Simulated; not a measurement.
Sn₂Ir: several calculations on one system

Part 1: Relaxation

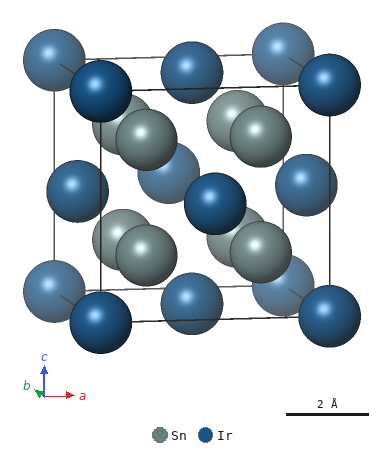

Solid Sn₂Ir (set up in Fm-3m), before the relaxation. A spheres-only model of the conventional cell (4 times the calculation's cell), seen slightly off an axis. Lengths and directions refer to the drawn axes.

Case: relaxed at 90 GPa.

All numbers below come from DFT r2SCAN, scalar-relativistic, plane waves, PAW.

Input
```yaml
crystal:
  lattice:
    - [0.0, 2.8781808033, 2.8781808033]
    - [2.8781808033, 0.0, 2.8781808033]
    - [2.8781808033, 2.8781808033, 0.0]
  atoms:
    - { symbol: Sn, position: [0.25, 0.25, 0.25] }
    - { symbol: Sn, position: [0.75, 0.75, 0.75] }
    - { symbol: Ir, position: [0.0, 0.0, 0.0] }
basis:
  ecutwfc: 500
kpoints:
  mp_grid: { grid: [12, 12, 12] }
hamiltonian:
  xc: r2scan
scf:
  occupations: { method: gaussian, width: 0.1 }
output:
  forces: true
  stress: true
  eigenvalues: true
relax:
  adjacent_minimum: "off"
  f_tol: 0.008
  max_steps: 50
  cell: { stress_tol: 0.08, p_target: 90.0 }
```

Command:
```bash
dft run input.yaml --threads 1 --pin off --max-ram 2560MiB --backend cpu --events-out ev --progress --plain --runs-dir out
```

Predict the outcome.

Answer. No atom moves by more than 0.005 Å relative to the cell. The drawn cell changes as follows: a = b = c 5.756 → 5.728 Å (−0.5 %); the volume changes by −1.5 %. Near-neighbour distances that change, for instance: Sn1–Ir3 2.493 → 2.480 Å. The space group stays Fm-3m (No. 225). After 2 accepted moves (4 points after the start) the energy has risen by 127 meV per atom. With the target pressure of 90 GPa, the enthalpy E + pV changes by −5.4 meV per atom. All forces vanish by symmetry, so only the cell relaxes. Pressure: 82.71 GPa at the start and 90.01 GPa at the end. The line search rejected the trial step at point 1 of the run, counted from 0. The SCF was repeated once at an unchanged geometry on a basis and grid sized afresh for the cell, which shifted the energy by 0.1 meV per atom at most. Cost: 46 s on 1 thread of Intel(R) Xeon(R) Processor @ 2.70GHz, with other jobs on the host, peak memory 0.55 GiB.

Part 2: Relaxation

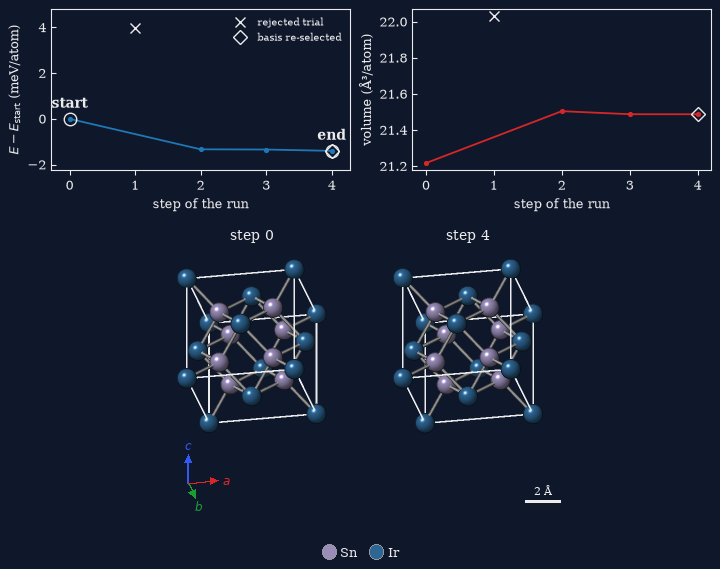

First and last geometry of a relaxation of crystalline Sn2Ir (set up in Fm-3m), with the history of the run. A ball-and-stick model of the conventional cell (4 times the calculation's cell), seen from a free direction. Lengths and directions refer to the drawn axes.

The calculation used DFT r2SCAN, scalar-relativistic, plane waves, PAW. (plane-wave cutoff 500 eV; k-point mesh 12 × 12 × 12; occupations gaussian; smearing width 0.1 eV; no spin polarisation; cell and atoms relaxed; force threshold 0.005 eV/Å; at most 80 steps)

Read the history and describe the run.

Answer. It converged. The atoms keep their places relative to the cell (all moves are under 0.005 Å). The volume changes by +1.3 %, with a = b = c 6.338 → 6.365 Å (+0.4 %). Near-neighbour distances that change, for instance: Ir–Sn 2.744 → 2.756 Å. The space group stays Fm-3m (No. 225). After 2 accepted moves (4 points after the start) the energy has fallen by 1.4 meV per atom. All forces vanish by symmetry, so only the cell relaxes. The pressure goes from 1.68 to 0.00 GPa. The line search rejected the trial step at point 1 of the run, counted from 0. At 1 point the geometry stayed and the basis and grid were re-selected for the new cell (energy shift of 0.1 meV per atom at most each time).

Part 3: A change

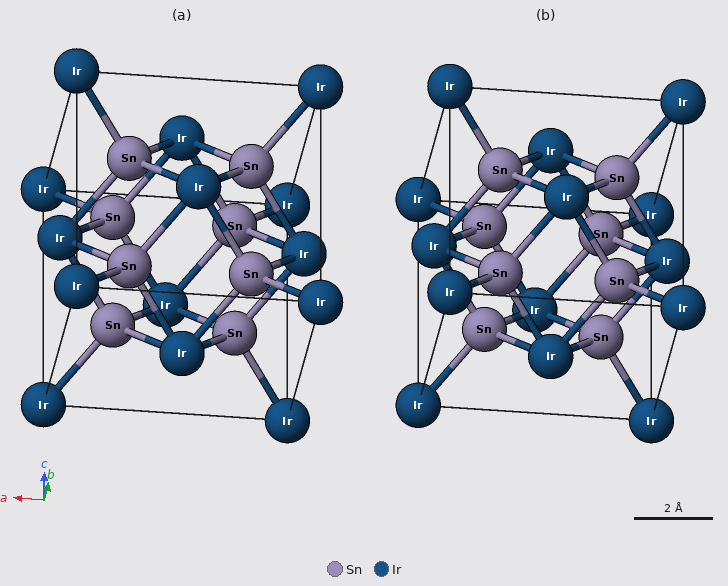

Left: a crystal of Sn₂Ir (set up in Fm-3m). Right: the same structure after one change, at the same scale. The picture is a ball-and-stick view of the conventional cell (4 times the calculation's cell), seen from a free direction. Lengths and directions refer to the drawn axes.

Computed with DFT r2SCAN, scalar-relativistic, plane waves, PAW. Settings: plane-wave cutoff 500 eV; k-point mesh 12 × 12 × 12; occupations gaussian; smearing width 0.1 eV; no spin polarisation.

The crystal is put under a hydrostatic pressure of 25 GPa. Cell and atoms are relaxed at that pressure.

And its effect?

It costs 187 meV per atom. The pressure goes from 0.0 to 25.0 GPa. The volume changes by −12.7 %, with a = b = c 6.365 → 6.082 Å (−4.4 %). The atoms keep their places relative to the cell (all moves are under 0.005 Å). Some distances before and after: Ir–Sn 2.756 → 2.634 Å. The space group stays Fm-3m (No. 225).
